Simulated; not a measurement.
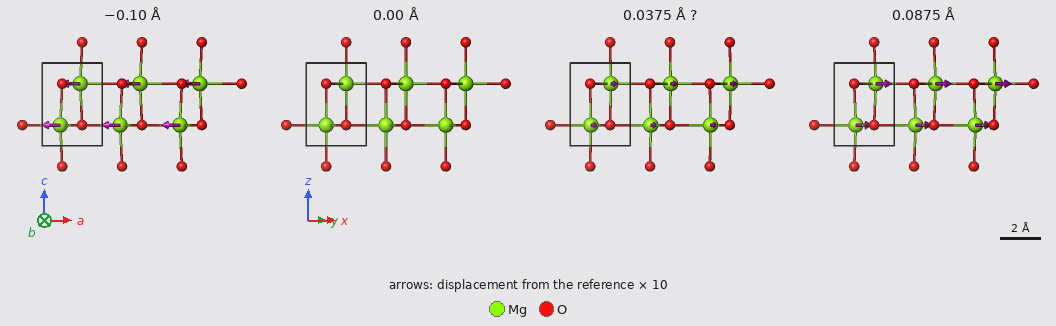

A scan of solid MgO (P6_3/mmc): the whole Mg sublattice is shifted rigidly, along Cartesian [1 1 0], all else fixed. Style: ball-and-stick. Shown: the cell of the calculation, repeated 3 × 1 × 1 with one cell outlined, along the b axis. Purple arrows: displacements from the reference.

All numbers below come from DFT LDA, scalar-relativistic, plane waves, PAW. (plane-wave cutoff 420 eV; k-point mesh 6 × 6 × 6; occupations gaussian; smearing width 0.05 eV; no spin polarisation). Energies (free energies at the smearing named) are counted from the cell as listed in its source, which wasn't relaxed.

| displacement (Å) | E − E(ref) (meV/cell) |
| --- | --- |
| −0.1000 | 84.8 |
| −0.0500 | 21.0 |
| 0.0000 | 0.0 |
| 0.0125 | 1.3 |
| 0.0250 | 5.2 |
| 0.0375 | ? |
| 0.0625 | 32.9 |
| 0.0750 | 47.4 |
| 0.0875 | 64.7 |

Q: Estimate the missing energy from the other rows, and compare with the calculation.

A: A straight line between the two neighbours gives 14.4 meV/cell. A cubic through the four nearest rows (0.0125, 0.0250, 0.0625, 0.0750) gives, with Lagrange weights, (−0.3000)(1.3) + (1.0000)(5.2) + (0.5000)(32.9) + (−0.2000)(47.4) = 11.8 meV/cell. The calculation gives 11.8 meV/cell, so the cubic is right to the digits shown and the straight line 2.6 meV/cell too high, as the curve bends upwards here.

The whole profile:

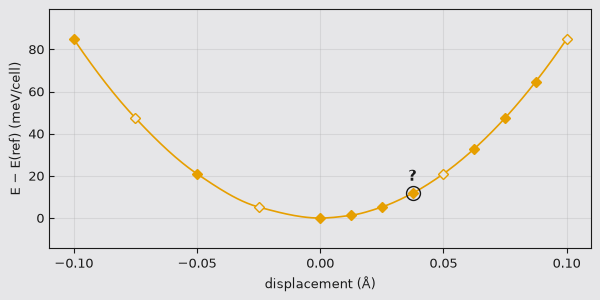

Cost: 9 of the runs behind this (LDA single point; inputs of 4 atoms) took 2.1 to 10 s of wall time each (median 7.2 s), on one thread of AMD EPYC (Zen 3). Launch command: `dft run input.yaml --threads 1 --pin off --max-ram 2560MiB --backend cpu --events-out ev --progress --plain --runs-dir out`. The hosts were shared, and the program was a development build.
